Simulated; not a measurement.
Run report: InAs, geometry relaxation

System: InAs (P6₃mc, 4 atoms in the cell).
Method: DFT PBEsol, scalar-relativistic, plane waves, PAW, no spin polarisation.

The structure derives from a Materials Project entry. Figures and captions count atoms from 1; the log counts them from 0 in places.

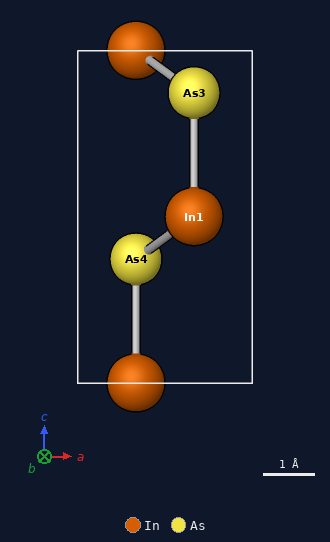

*The starting structure (ball-and-stick view of the cell of the calculation, along the b axis; atoms are numbered from 1 in the order of the input).*

Summary

| quantity | value |
| --- | --- |
| outcome | converged |
| space group (tolerance 0.01 Å) | P6₃mc (186) |
| electrons treated | 56 |
| free energy | −20676.4392 eV |
| Fermi energy | 11.248 eV |
| gap on the k-point mesh | 0.73 eV |
| pressure | 20.80 GPa |
| final volume | 90.19 Å³ |
| largest force (length of the vector) at the end | 0.006 eV/Å |
| final cell | a = 3.972 Å, b = 3.972 Å, c = 6.600 Å, α = 90.00°, β = 90.00°, γ = 120.00° |
| hardware | 2 threads of Arm Neoverse V1, 24 GiB of memory available, shared host |
| wall time | 44 s (CPU time 87 s) |
| peak memory | 0.47 GiB |

Remarks

The cell is under a pressure of 21 GPa at this level, so it is not at its volume of zero pressure.

Input
```yaml
crystal:
  lattice:
    - [3.9788546856, 0.0, 0.0]
    - [-1.9894273428, 3.4457892356, 0.0]
    - [0.0, 0.0, 6.5780180875]
  atoms:
    - { symbol: In, position: [0.6666666667, 0.3333333333, 0.5015718795] }
    - { symbol: In, position: [0.3333333333, 0.6666666667, 0.0015718795] }
    - { symbol: As, position: [0.6666666667, 0.3333333333, 0.8739281205] }
    - { symbol: As, position: [0.3333333333, 0.6666666667, 0.3739281205] }
basis:
  ecutwfc: 420
  ecutrho_ratio: 4
kpoints:
  mp_grid: { grid: [12, 12, 6] }
hamiltonian:
  xc: pbesol
scf:
  occupations: { method: gaussian, width: 0.05 }
output:
  forces: true
  stress: true
  eigenvalues: true
relax:
  f_tol: 0.01
  max_steps: 40
  cell: { stress_tol: 0.1, fix: [volume] }
```

Run as:
```bash
dft run input.yaml --threads 2 --pin off --max-ram 5120MiB --backend cpu --events-out ev --progress --plain --runs-dir out
```

Output
```
Engine: dft, aarch64-unknown-linux-gnu
Pseudopotentials: kind: paw
Pseudopotential: In, paw, valence charge 13, recommended cutoff 420 eV (normal), In.paw
Pseudopotential: As, paw, valence charge 15, recommended cutoff 420 eV (normal), As.paw
Functional definition: PBEsol
  exchange = pbesol_x
  correlation = pbesol_c
Crystal: 4 atoms, lattice volume = 90.187 Å³
Basis set: ecut = 420 eV, 1761 PW (Γ), exchange–correlation on 54×54×90 points (8 copies of the dense FFT grid, shifted against one another)
Bands: 34, of which v1, the nominal top of the filled ones, is band 28 counted from 1 (27 counted from 0)
Symmetry: 12 space group operations
Space group: P63mc (ITA 186), of the structure as read, at distance tolerance 4.5e-5 Å
k-points: 76 of 864 (time reversal used)
Non-local potential: In, projectors of the file, l = 0: 2, l = 1: 2, l = 2: 2, l = 3: 2
Non-local potential: As, projectors of the file, l = 0: 2, l = 1: 2, l = 2: 3, l = 3: 1
PAW form: soft (Blöchl's): semilocal exchange-correlation on the pseudo side does not see the compensation charge
PAW frozen core: In, regenerated for the run's functional, and the local potential with it (the file was generated under x = pbe(κ = 0.804, μ = 0.2195149727645171), c = pbe(β = 0.06672455060314922))
PAW frozen core: As, regenerated for the run's functional, and the local potential with it (the file was generated under x = pbe(κ = 0.804, μ = 0.2195149727645171), c = pbe(β = 0.06672455060314922))
PAW one-centre angular grid: In, 590 points (default); XC on 64 Gauss nodes
PAW one-centre angular grid: As, 590 points (default); XC on 64 Gauss nodes
Initial density: superposition of atomic densities (neutral atoms: chi_scale 0, normalization atom), corrected by the library's trained network
Initial wavefunctions: pseudopotential atomic-orbital guess
Functional: x = pbesol(κ = 0.804, μ = 0.12345679012345678), c = pbesol(β = 0.046)
SCF iter   1: F=—  HF=-20676.447035 eV  |F-HF|=—  |Δ(HF+E_count)|=         —  Δρ=4.20e-3  dr2=1.77e-2  ethr=1.77e-3  ⟨swp⟩=6.7  Hψ=11451  notcnv=0
preconditioner: auto → Resta (q_TF=auto, 2.520 Å⁻¹)  ε∞=3.5  [insulator: Δε(μ)=0.748 eV  Ē_g=14.792 eV  σ=0.050 eV  W_gap=1.00  n_scr=22 (ndim 8)  ℏωp=23.5 eV  f_vac=0.047  D(μ)=0.00/eV (n_scr^D=0)  ε∞_Penn≈3.5]
SCF iter   2: F=—  HF=-20676.439766 eV  |F-HF|=—  |Δ(HF+E_count)|=   7.27e-3  Δρ=1.64e-3  dr2=3.31e-3  ethr=3.16e-5  ⟨swp⟩=3.0  Hψ=5649  notcnv=0  defer=107
SCF iter   3: F=—  HF=-20676.438801 eV  |F-HF|=—  |Δ(HF+E_count)|=   9.65e-4  Δρ=4.41e-4  dr2=2.87e-4  ethr=5.91e-6  ⟨swp⟩=3.0  Hψ=3828  notcnv=0  defer=107
SCF iter   4: F=—  HF=-20676.438773 eV  |F-HF|=—  |Δ(HF+E_count)|=   2.71e-5  Δρ=1.52e-4  dr2=2.50e-5  ethr=5.13e-7  ⟨swp⟩=2.0  Hψ=3053  notcnv=0  defer=107
SCF iter   5: F=—  HF=-20676.438773 eV  |F-HF|=—  |Δ(HF+E_count)|=   5.15e-8  Δρ=4.99e-5  dr2=2.58e-6  ethr=4.47e-8  ⟨swp⟩=2.0  Hψ=4586  notcnv=0  defer=107
SCF iter   6: F=—  HF=-20676.438775 eV  |F-HF|=—  |Δ(HF+E_count)|=   1.48e-6  Δρ=1.17e-5  dr2=1.03e-7  ethr=4.60e-9  ⟨swp⟩=2.0  Hψ=4598  notcnv=0  defer=107
SCF iter   7: F=-20676.438775 eV  HF=-20676.438775 eV  |F-HF|=6.60e-9  |Δ(HF+E_count)|=   1.43e-7  Δρ=1.72e-6  dr2=3.70e-9  ethr=1.79e-10  ⟨swp⟩=8.2  Hψ=10625  notcnv=0
SCF 1 converged in 7 iterations: F = -20676.438775 eV  dr2 = 3.70e-9
  greatest PAW one-centre occupation: 0.999 electrons in one spin orbital (limit 2), on the As atom at site 2 (counted from 0), in its partial waves of l = 2
relax step   1: F+E_penalty+E_count = -20676.43877497 eV  Δ(F+E_penalty+E_count) = +0.000e0 eV  max|allowed force component| = 2.976e-2 eV/Å  Δτ_max = 0.0000 Å  P = +20.829 GPa  Ω = 90.187 Å³  fix = [volume]  reactions: volume +20.829 GPa  (7 SCF iters, dr2 threshold 1.00e-7 eV, accepted)
Basis set: ecut = 420 eV, 1763 PW (Γ), exchange–correlation on 54×54×90 points (8 copies of the dense FFT grid, shifted against one another)
Initial density: handed on by an earlier stage of this run
Initial wavefunctions: those handed on with the density
iter 1 solved again at ethr=9.64e-8 eV; its pass at ethr=3.10e-3 eV (dr2=5.40e-5 eV) is discarded
SCF iter   1: F=—  HF=-20676.439155 eV  |F-HF|=—  |Δ(HF+E_count)|=         —  Δρ=2.93e-4  dr2=5.15e-5  ethr=9.64e-8  ⟨swp⟩=3.0  Hψ=12887  notcnv=0
preconditioner: auto → Resta (q_TF=auto, 2.520 Å⁻¹)  ε∞=3.5  [insulator: Δε(μ)=0.747 eV  Ē_g=14.831 eV  σ=0.050 eV  W_gap=1.00  n_scr=22 (ndim 8)  ℏωp=23.5 eV  f_vac=0.043  D(μ)=0.00/eV (n_scr^D=0)  ε∞_Penn≈3.5]
SCF iter   2: F=—  HF=-20676.439134 eV  |F-HF|=—  |Δ(HF+E_count)|=   2.06e-5  Δρ=1.53e-4  dr2=1.60e-5  ethr=9.19e-8  ⟨swp⟩=1.0  Hψ=2584  notcnv=0
SCF iter   3: F=—  HF=-20676.439128 eV  |F-HF|=—  |Δ(HF+E_count)|=   5.79e-6  Δρ=1.64e-5  dr2=3.00e-7  ethr=2.85e-8  ⟨swp⟩=2.0  Hψ=3165  notcnv=0
SCF iter   4: F=-20676.439128 eV  HF=-20676.439128 eV  |F-HF|=2.19e-8  |Δ(HF+E_count)|=   5.58e-8  Δρ=4.94e-6  dr2=2.56e-8  ethr=9.89e-11  ⟨swp⟩=5.5  Hψ=10903  notcnv=0
SCF 2 converged in 4 iterations: F = -20676.439128 eV  dr2 = 2.56e-8
  greatest PAW one-centre occupation: 0.999 electrons in one spin orbital (limit 2), on the As atom at site 3 (counted from 0), in its partial waves of l = 2
relax step   2: F+E_penalty+E_count = -20676.43912838 eV  Δ(F+E_penalty+E_count) = -3.534e-4 eV  max|allowed force component| = 1.452e-2 eV/Å  Δτ_max = 0.0033 Å  P = +20.809 GPa  Ω = 90.187 Å³  fix = [volume]  reactions: volume +20.809 GPa  (4 SCF iters, dr2 threshold 5.54e-8 eV, accepted)
iter 1 solved again at ethr=3.24e-8 eV; its pass at ethr=3.10e-3 eV (dr2=1.82e-5 eV) is discarded
SCF iter   1: F=—  HF=-20676.439193 eV  |F-HF|=—  |Δ(HF+E_count)|=         —  Δρ=1.75e-4  dr2=1.64e-5  ethr=3.24e-8  ⟨swp⟩=3.0  Hψ=12599  notcnv=0
preconditioner: auto → Resta (q_TF=auto, 2.520 Å⁻¹)  ε∞=3.5  [insulator: Δε(μ)=0.734 eV  Ē_g=14.830 eV  σ=0.050 eV  W_gap=1.00  n_scr=22 (ndim 8)  ℏωp=23.5 eV  f_vac=0.043  D(μ)=0.00/eV (n_scr^D=0)  ε∞_Penn≈3.5]
SCF iter   2: F=—  HF=-20676.439184 eV  |F-HF|=—  |Δ(HF+E_count)|=   9.04e-6  Δρ=8.94e-5  dr2=5.10e-6  ethr=2.94e-8  ⟨swp⟩=1.0  Hψ=2602  notcnv=0
SCF iter   3: F=—  HF=-20676.439180 eV  |F-HF|=—  |Δ(HF+E_count)|=   4.70e-6  Δρ=1.14e-5  dr2=1.30e-7  ethr=9.10e-9  ⟨swp⟩=2.0  Hψ=3111  notcnv=0
SCF iter   4: F=-20676.439180 eV  HF=-20676.439180 eV  |F-HF|=1.19e-9  |Δ(HF+E_count)|=   2.51e-8  Δρ=3.12e-6  dr2=9.74e-9  ethr=2.35e-11  ⟨swp⟩=5.8  Hψ=10847  notcnv=0
SCF 3 converged in 4 iterations: F = -20676.439180 eV  dr2 = 9.74e-9
relax step   3: F+E_penalty+E_count = -20676.43917970 eV  Δ(F+E_penalty+E_count) = -5.133e-5 eV  max|allowed force component| = 5.917e-3 eV/Å  Δτ_max = 0.0020 Å  P = +20.798 GPa  Ω = 90.187 Å³  energy of the carried Pulay correction = +1.664e-17 eV  fix = [volume]  reactions: volume +20.798 GPa  (4 SCF iters, dr2 threshold 1.32e-8 eV, accepted)
Initial wavefunctions: pseudopotential atomic-orbital guess (no wavefunctions were taken with the density)
iter 1 solved again at ethr=3.15e-8 eV; its pass at ethr=3.10e-3 eV (dr2=1.77e-5 eV) is discarded
SCF iter   1: F=—  HF=-20676.439189 eV  |F-HF|=—  |Δ(HF+E_count)|=         —  Δρ=5.76e-6  dr2=1.33e-8  ethr=3.15e-8  ⟨swp⟩=3.3  Hψ=17273  notcnv=0
SCF iter   2: F=—  HF=-20676.439180 eV  |F-HF|=—  |Δ(HF+E_count)|=   8.76e-6  Δρ=3.19e-6  dr2=5.05e-9  ethr=2.37e-11  ⟨swp⟩=2.7  Hψ=4827  notcnv=0
SCF iter   3: F=—  HF=-20676.439180 eV  |F-HF|=—  |Δ(HF+E_count)|=   4.34e-9  Δρ=1.09e-6  dr2=1.07e-9  ethr=9.01e-12  ⟨swp⟩=2.4  Hψ=4755  notcnv=0
SCF iter   4: F=-20676.439180 eV  HF=-20676.439180 eV  |F-HF|=6.55e-11  |Δ(HF+E_count)|=  5.17e-10  Δρ=3.21e-7  dr2=5.30e-11  ethr=1.00e-12  ⟨swp⟩=3.5  Hψ=10868  notcnv=0
SCF 4 converged in 4 iterations: F = -20676.439180 eV  dr2 = 5.30e-11
relax step   4: F+E_penalty+E_count = -20676.43917976 eV  Δ(F+E_penalty+E_count) = -5.992e-8 eV  max|allowed force component| = 5.909e-3 eV/Å  Δτ_max = 0.0000 Å  P = +20.798 GPa  Ω = 90.187 Å³  fix = [volume]  reactions: volume +20.798 GPa  stress off target by 3.87e-2 GPa on what of the cell is left free  SCF on the basis re-selected at this cell (its energy is not comparable with the rows above)  (4 SCF iters)
```

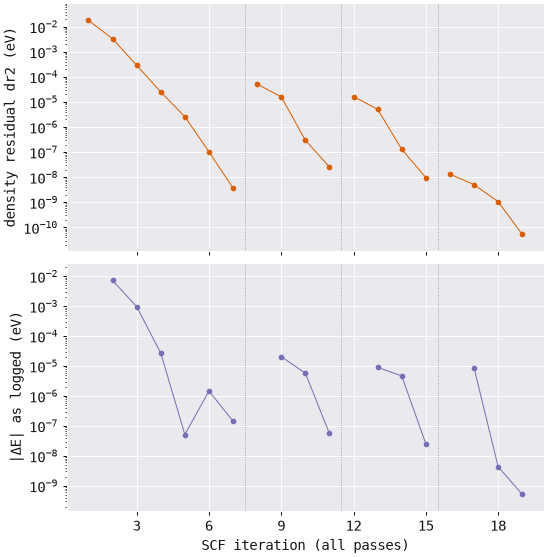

*Convergence of the self-consistent field: density residual dr2 and size of the energy change against the SCF iteration. The dotted lines part the SCF passes of the relaxation: geometry steps, rejected trials and re-solves on a re-selected basis.*

The passes take 7, 4, 4 and 4 iterations.

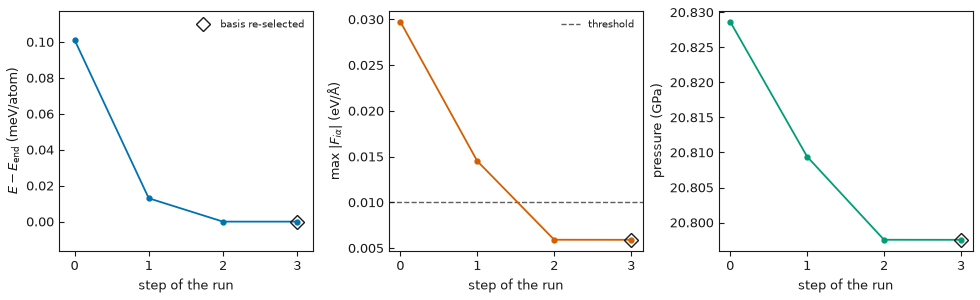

*Progress of the relaxation, step by step (the first geometry is step 0 here and step 1 in the log).*

The energy falls by 0.1 meV per atom in 2 geometry steps. Largest force component: 0.03 eV/Å at the start, 0.0059 eV/Å at the end. Pressure: 20.83 GPa at the start and 20.80 GPa at the end. The largest moves relative to the cell, 0.005 Å, are those of In1, In2, As3 and As4. By element the largest moves are As 0.005 Å, In 0.005 Å. The space group stays P6_3mc (No. 186). A last SCF at the same geometry on a re-selected plane-wave basis shifts the energy by next to nothing (0.0 meV per atom). (Atoms are counted from 1 in the order of the input.)

```
basis re-selected at this cell: Δ(F+E_penalty+E_count) = -5.992e-8 eV, ΔP = -0.000 GPa vs the last step (what re-selecting the basis moved, of the pressure what is left beyond the Pulay correction that the steps carried, after the strain that the cell walked since its last selection, with what the two solves' SCF thresholds leave and, on support functions, any second-order correction that the steps lacked; it is no measure of the basis error at this ecutwfc). This SCF's stress stands 3.87e-2 GPa from its target on what of the cell is left free (relax.cell.stress_tol is 1.00e-1 GPa) and its largest allowed force component is 5.91e-3 eV/Å (relax.f_tol is 1.00e-2 eV/Å): within both
SCF converged after 4 iterations
Free energy (F): -20676.439180 eV
Harris-Foulkes:  -20676.439180 eV  (|F-HF|=6.55e-11)
Internal energy: -20676.439180 eV  (E = F + TS)
E sigma→0 (E₀):  -20676.439180 eV
Fermi energy:    11.247631 eV
--- Per-component energies (eV) ---
  E_band       = -490.103645
  E_kinetic    = 708.797851
  E_local      = -6007.712948  (includes V_loc(G=0)·N_el)
  E_nonlocal   = -598.908952
  E_hartree    = 2960.074828
  E_xc         = -590.935254
  E_vxc        = -367.056945  (∫ρ·V_xc dr)
  E_paw        = -11755.490712  (= ΣΔE_a)
  E_vpaw       = -145.372461  (= ΣTr[D̂ρ^β])
  E_aug_tail   = 0.000063  (compensation charges beyond the density's cutoff)
  E_ewald      = -5394.668718
  E_core_change = 2.404662  (= ΣΔE_core)
  E_smearing   = -0.000000  (= −TS)
  E_closure    = 0.000000  (closes the sum)
  Σ components = -20676.439180   (vs F -20676.439180, Δ=0.00e0)
--- Forces (eV/Å), atoms counted from 1 ---
  atom   1  In    -0.00000000     0.00000000    -0.00590965
  atom   2  In     0.00000000    -0.00000000    -0.00590965
  atom   3  As     0.00000000     0.00000000     0.00590925
  atom   4  As    -0.00000000    -0.00000000     0.00590925
  max |Σ_I F_I| component: 7.98e-7 eV/Å
--- Stress (GPa, compression-positive) ---
       20.778198       0.000000       0.000000
        0.000000      20.778198      -0.000000
        0.000000      -0.000000      20.836235
  P = ⅓ Tr σ = 20.7975 GPa (207.975 kbar)
--- Band table (eV; the first three rows and the last of 76) ---
  k-point 0: bands = ["-24.6079", "-24.6074", "-24.6012", "-24.6012", "-24.6010", "-24.6010", "-24.5857", "-24.5857", "-24.5847", "-24.5847", "-4.4494", "-4.1830", "-4.1624", "-4.1624", "-4.1203", "-4.1203", "-3.9571", "-3.9571", "-3.9138", "-3.9138", "-2.6737", "-0.4719", "3.6619", "9.4708", "9.4708", "10.5878", "10.8795", "10.8795", "11.6134", "11.9992", "14.6048", "14.6048", "14.8427", "16.4604"]
  k-point 1: bands = ["-24.6079", "-24.6074", "-24.6012", "-24.6012", "-24.6010", "-24.6010", "-24.5856", "-24.5856", "-24.5848", "-24.5848", "-4.4350", "-4.2068", "-4.1602", "-4.1602", "-4.1238", "-4.1238", "-3.9536", "-3.9536", "-3.9161", "-3.9161", "-2.5690", "-0.7199", "4.0748", "9.4803", "9.5463", "9.5463", "10.7569", "10.7569", "12.0715", "12.4786", "14.6966", "14.6966", "14.7586", "16.2582"]
  k-point 2: bands = ["-24.6078", "-24.6075", "-24.6011", "-24.6011", "-24.6010", "-24.6010", "-24.5854", "-24.5854", "-24.5850", "-24.5850", "-4.3942", "-4.2650", "-4.1539", "-4.1539", "-4.1329", "-4.1329", "-3.9444", "-3.9444", "-3.9227", "-3.9227", "-2.2706", "-1.2557", "5.0979", "7.9462", "9.7625", "9.7625", "10.4513", "10.4513", "12.2854", "12.8938", "14.9542", "14.9542", "15.2196", "15.8132"]
  k-point 75: bands = ["-24.6071", "-24.6071", "-24.6012", "-24.6012", "-24.6012", "-24.6012", "-24.5848", "-24.5848", "-24.5845", "-24.5845", "-4.4888", "-4.4888", "-4.0750", "-4.0750", "-4.0703", "-4.0703", "-3.9466", "-3.9466", "-3.9433", "-3.9433", "0.2365", "0.2365", "3.9997", "3.9997", "6.4691", "6.4691", "8.7544", "8.7544", "13.0946", "13.0946", "15.1189", "15.1189", "17.0988", "17.0988"]
--- Relaxed structure (3 steps of the walk, 3 accepted, 1 SCFs on fresh bases) ---
  F+E_penalty+E_count = -20676.43917976 eV   max|allowed force component| = 5.909e-3 eV/Å   (the final SCF, on the basis selected at the relaxed cell)
  cell:  # Å, volume = 90.1866 Å³
    - [3.9722779465345495, 2.4379142624925763e-19, 3.987139205098342e-33]
    - [-1.9861389732672747, 3.440093612591604, 1.0831724660456756e-32]
    - [6.591714420686088e-33, 2.4483510705405473e-32, 6.599818033141729]
  atoms:
    - { symbol: In, position: [0.6666666666666666, 0.3333333333333333, 0.5023821448696043] }
    - { symbol: In, position: [0.3333333333333333, 0.6666666666666666, 0.0023821448696043695] }
    - { symbol: As, position: [0.6666666666666666, 0.3333333333333333, 0.8731178551303956] }
    - { symbol: As, position: [0.3333333333333333, 0.6666666666666666, 0.3731178551303956] }
```

Trajectory as extended XYZ (Å, eV, eV/Å), 4 frames, from step=1 to step=4
```
4
Lattice="3.9789 0.0000 0.0000 -1.9894 3.4458 0.0000 0.0000 0.0000 6.5780" Properties=species:S:1:pos:R:3:forces:R:3 step=1 energy=-20676.43877 pressure_GPa=20.83
In    1.9894    1.1486    3.2993    0.0000   0.0000   0.0298
In    0.0000    2.2972    0.0103    0.0000   0.0000   0.0298
As    1.9894    1.1486    5.7487    0.0000   0.0000  -0.0298
As    0.0000    2.2972    2.4597    0.0000   0.0000  -0.0298
4
Lattice="3.9744 0.0000 0.0000 -1.9872 3.4419 0.0000 0.0000 0.0000 6.5928" Properties=species:S:1:pos:R:3:forces:R:3 step=2 energy=-20676.43913 pressure_GPa=20.81
In    1.9872    1.1473    3.3101    0.0000   0.0000   0.0145
In    0.0000    2.2946    0.0137    0.0000   0.0000   0.0145
As    1.9872    1.1473    5.7584    0.0000   0.0000  -0.0145
As    0.0000    2.2946    2.4619    0.0000   0.0000  -0.0145
4
Lattice="3.9723 0.0000 0.0000 -1.9861 3.4401 0.0000 0.0000 0.0000 6.5998" Properties=species:S:1:pos:R:3:forces:R:3 step=3 energy=-20676.43918 pressure_GPa=20.80
In    1.9861    1.1467    3.3156    0.0000   0.0000  -0.0059
In    0.0000    2.2934    0.0157    0.0000   0.0000  -0.0059
As    1.9861    1.1467    5.7624    0.0000   0.0000   0.0059
As    0.0000    2.2934    2.4625    0.0000   0.0000   0.0059
4
Lattice="3.9723 0.0000 0.0000 -1.9861 3.4401 0.0000 0.0000 0.0000 6.5998" Properties=species:S:1:pos:R:3:forces:R:3 step=4 energy=-20676.43918 pressure_GPa=20.80
In    1.9861    1.1467    3.3156    0.0000   0.0000  -0.0059
In    0.0000    2.2934    0.0157    0.0000   0.0000  -0.0059
As    1.9861    1.1467    5.7624    0.0000   0.0000   0.0059
As    0.0000    2.2934    2.4625    0.0000   0.0000   0.0059
```

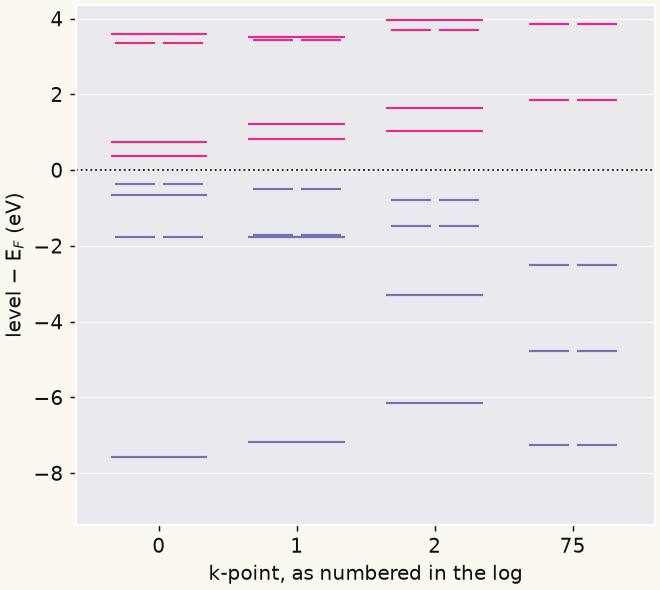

*Kohn–Sham levels near the Fermi level (dotted) at the few k-points that the log prints; levels within 0.02 eV of each other stand side by side.*

Among these points the highest filled and lowest empty levels are 0.73 eV apart, which is the gap on the mesh.
